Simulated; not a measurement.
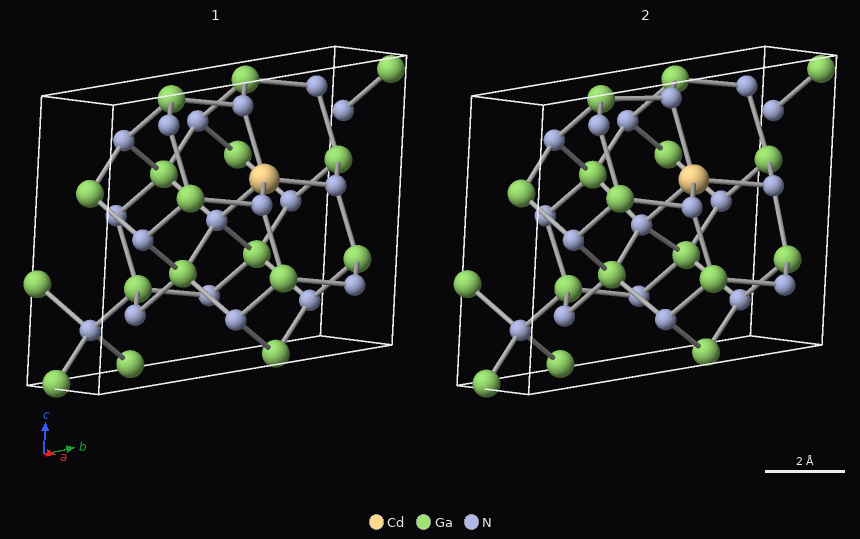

Two geometries of a defect cell of composition CdGa$_{17}$N$_{18}$, drawn at one scale. One is the start of a relaxation, the other its converged end. Style: ball-and-stick. Shown: the cell of the calculation (origin shifted), from a free direction.

Theory: DFT PBEsol, scalar-relativistic, plane waves, PAW. Settings: plane-wave cutoff 420 eV; k-point mesh 2 × 2 × 2; occupations gaussian; smearing width 0.02 eV; mesh shifted by (0.5, 0.5, 0.5); collinear spin; atoms relaxed in a fixed cell; force threshold 0.03 eV/Å; at most 40 steps.

Which of the two is the end point?

Answer. Structure 2 is the relaxed one. The energy falls by 1.584 eV per cell of the calculation in 4 geometry steps. Largest force component: 4.4 eV/Å at the start, 0.0034 eV/Å at the end. The largest move is that of an N atom, 0.21 Å along [−1 −1 −1]. Largest moves by element: N 0.21 Å, Ga 0.04 Å, Cd 0.03 Å. The cell stays as it was. Among the contacts that change: Cd–N 1.946 → 2.157 Å, Cd–N 1.953 → 2.139 Å, Ga–N 1.946 → 1.905 Å, Ga–N 1.946 → 1.959 Å. Among the angles between lasting bonds that change: Cd–N–Ga 109.8° → 103.4°, N–Ga–N 109.8° → 104.4°, Ga–N–Ga 109.2° → 114.4°.

Limits of the set-up: the k-point mesh may be coarse for a cell with partly filled bands; the periodic images lie only 7.6 Å apart, so the values are limited by the cell's size.

The PBEsol relaxation behind this (36 atoms in its input) needed 66 s (wall time) on 8 threads of Arm Neoverse V1, with a peak memory of 1.9 GiB. Command: `dft run input.yaml --threads 8 --pin off --max-ram 16384MiB --backend cpu --events-out ev --progress --plain --runs-dir out`. The host was shared, so the time is rough. The program was a development build.
